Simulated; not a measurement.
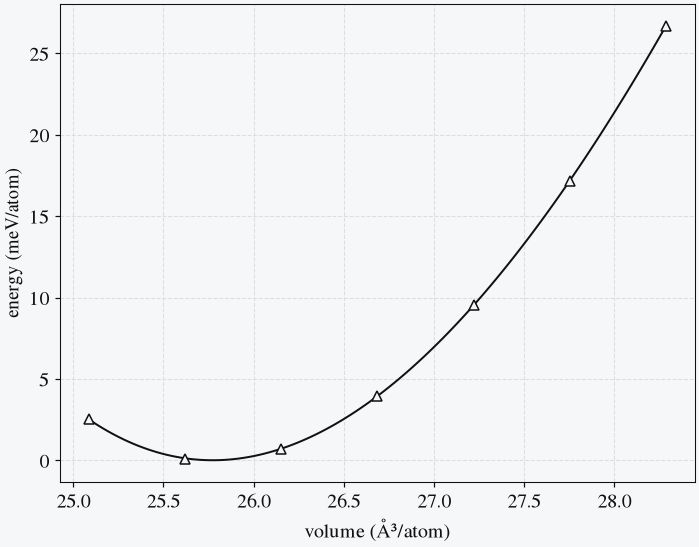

The picture above shows the energy against volume for In, space group Im-3m (No. 229).

The given structure:
```xyz
1
Lattice="-1.8825 1.8825 1.8825 1.8825 -1.8825 1.8825 1.8825 1.8825 -1.8825" Properties=species:S:1:pos:R:3 pbc="T T T"
In    0.0000    0.0000    0.0000
```

Computed with an electronic-structure code: plane-wave DFT, no spin polarisation; energies at scaled volumes of the given cell, shape and fractions fixed, counted from the fit's minimum, third-order Birch-Murnaghan fit. Level: PBEsol.

k mesh 10×10×10; occupations Fermi–Dirac; smearing width 0.05 eV; potentials built-in PAW; wave cutoff 420 eV; density cutoff 1680 eV.

This calculation gives: equilibrium volume 25.77 Å³/atom and bulk modulus 41.7 GPa.

Now the level changes from PBEsol to PBE0. The second calculation uses k mesh 6×6×6. Predict the effect.

The equilibrium volume rises from 25.77 to 26.31 Å³/atom (+2.1 %) and the bulk modulus rises from 41.7 to 44.6 GPa (+7.0 %).

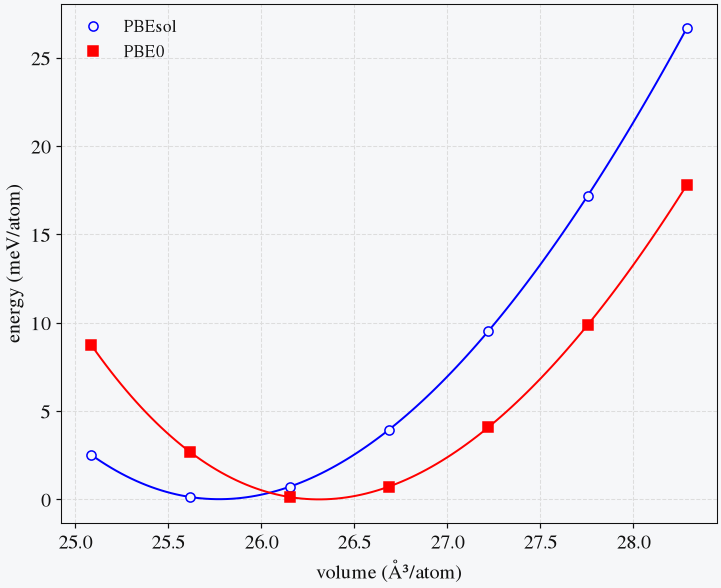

The two results together.

For PBE0, limits of the calculation: coarse k mesh.

V0 and the bulk modulus come from third-order Birch–Murnaghan fits.

Wall-clock times: PBEsol single point (7 runs), 2.1 to 3.3 s each; PBEsol equation of state, 18 s; PBE0 single point (7 runs), 18 to 25 s each; PBE0 equation of state, 2.3 min. They ran on 2 threads of AMD EPYC (Zen 3). The times give a sense of scale, and aren't a controlled comparison. The hosts were shared, so the times are rough. The program was a development build.
